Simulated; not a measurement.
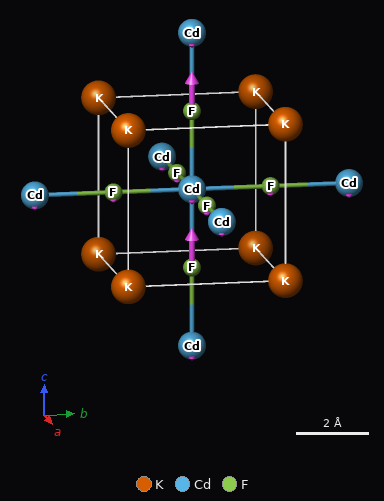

One vibrational mode of crystalline KCdF3 at the zone centre. Displacements are drawn as pink arrows; their common scale and sign are arbitrary. The picture is a ball-and-stick view of the cell of the calculation, seen slightly off an axis. Only the shorter bonds are drawn.

Level of theory: DFT PBE, scalar-relativistic, plane waves, PAW. Settings: plane-wave cutoff 420 eV; k-point mesh 6 × 6 × 6; occupations gaussian; smearing width 0.05 eV; no spin polarisation.

Frequencies are those without the non-analytic (LO–TO) term.

Q: What mode is this, and where does it lie in the spectrum?

A: This is the T₁u mode (triply degenerate; one member of the set is drawn) at 394 cm⁻¹, the highest optical level (1 lower level is imaginary, so the structure is unstable), infrared-active by symmetry. The K atoms hardly move; it stretches short Cd–F bonds (2.23 Å); the kinetic energy is shared as F 91 %, Cd 9 %.

Time and hardware: the PBE phonon run behind this took 19 s of wall time on 2 threads of Arm Neoverse V1, with a peak memory of 0.43 GiB. The host was shared, so the time is rough. The program was a development build.
